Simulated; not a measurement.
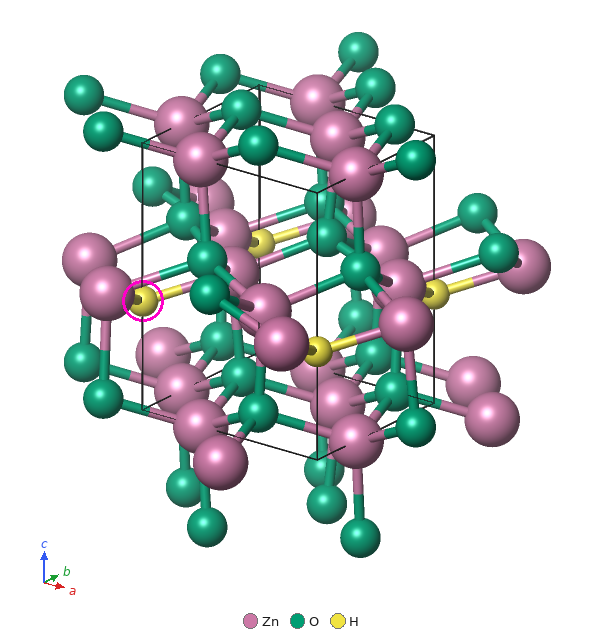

A ball-and-stick rendering, viewed slightly off an axis. Lines trace the edges of the conventional unit cell. Periodic images bonded to atoms of the box are shown as well.

The box has a = 5.68 Å, b = 5.68 Å, c = 5.29 Å, α = 90.00°, β = 90.00°, γ = 120.00°.

Bonds shown: H–Zn up to 2.09 Å, O–Zn up to 2.44 Å (cut-off distances).

The composition is Zn6HO6.

> Which space group does it belong to?

P31m (No. 157), with Zn on 3c, Zn on 3c, O on 3c, O on 3c and H on 1a.

> What sits at the ringed site, and what is around it?

It is the only hydrogen atom in the cell, bonded to three Zn in a trigonal pyramidal arrangement at about 1.8 Å.

> What are the neighbours of O?

Each O has four Zn in a distorted tetrahedral arrangement at about 2.0 to 2.1 Å.

> What is the topology of the bonding, in broad terms?

The bonds build a three-dimensional framework.

Provenance: a structure listed in the Materials Project, repeated into a supercell with a point defect put in. Later steps of the study changed the cell or its atoms. It was run through an electronic-structure code as a DFT input.

Timing: a run of the PBE path search behind this (13 atoms in its input) took 3.5 min (wall time) on 4 threads of Arm Neoverse V2, with a peak memory of 1.1 GiB. The command was `dft run input.yaml --threads 4 --pin off --max-ram 8192MiB --backend cpu --events-out ev --progress --plain --runs-dir out`. The host was shared, so the time is rough. The program was a development build.
